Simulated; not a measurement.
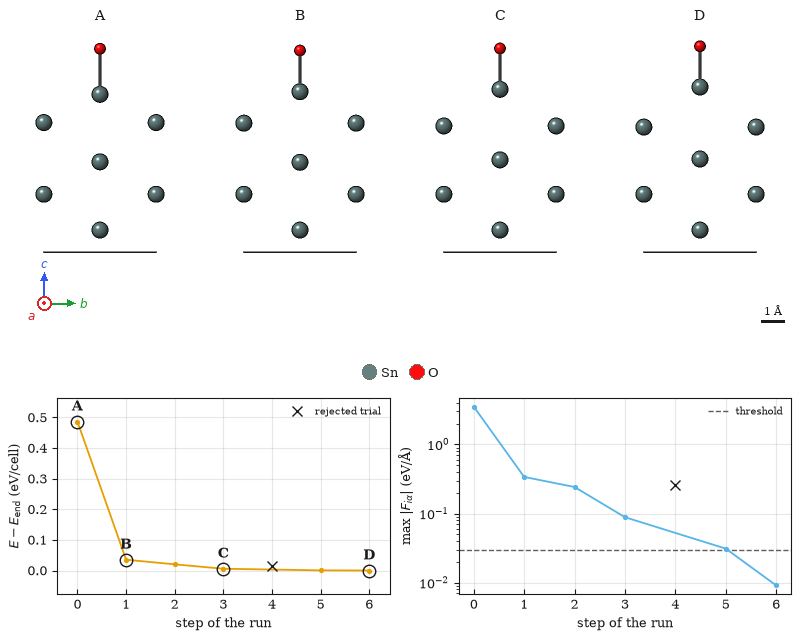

Frames of a constrained relaxation of a slab of composition Sn$_{5}$O (cut from the I4/mmm phase), marked on the history of the run. A ball-and-stick model of the 2 × 1 repeat of the cell, outlined in the plane, without the vacuum, seen along the a axis.

Case: O put at a top Sn site. The slab is the (1 0 0) face of Sn with O on it. 2 atoms are held fixed.

Theory: DFT PBEsol, scalar-relativistic, plane waves, PAW. (plane-wave cutoff 420 eV; k-point mesh 9 × 6 × 1; occupations gaussian; smearing width 0.1 eV; no spin polarisation; dipole correction; atoms relaxed in a fixed cell; force threshold 0.03 eV/Å; at most 70 steps)

Q: Describe the path.

A: After 5 accepted moves (6 points after the start) the energy has fallen by 0.487 eV per cell of the calculation. Largest force component left free by the constraints: 3.5 eV/Å at the start, 0.0091 eV/Å at the end. The line search rejected the trial step at point 4 of the run, counted from 0. A Sn atom moves most: 0.33 Å along the normal (+c). By element the largest moves are Sn 0.33 Å, O 0.11 Å. The cell doesn't change. Near-neighbour distances that change, for instance: O–Sn 2.060 → 1.843 Å. The run took 3.5 min on 2 threads of Arm Neoverse V2 (shared host), peak memory 0.73 GiB. From step 0 to 1: a Sn atom moves most (0.12 Å), energy −0.451 eV per cell of the calculation. From step 1 to 3: a Sn atom moves most (0.13 Å), energy −29.4 meV per cell of the calculation. From step 3 to 6: Sn and O atoms move most (0.10 Å), energy −5.8 meV per cell of the calculation.

| step | E − E(0), meV/atom | largest force component, eV/Å | note |
| --- | --- | --- | --- |
| 0 | 0.00 | 3.5025 |  |
| 1 | -75.21 | 0.3379 |  |
| 2 | -77.73 | 0.2416 |  |
| 3 | -80.12 | 0.0884 |  |
| 4 | -78.62 | 0.2551 | rejected |
| 5 | -81.01 | 0.0311 |  |
| 6 | -81.08 | 0.0091 |  |

Limits of the set-up: the periodic images lie only 3.2 Å apart, so the values are limited by the cell's size.
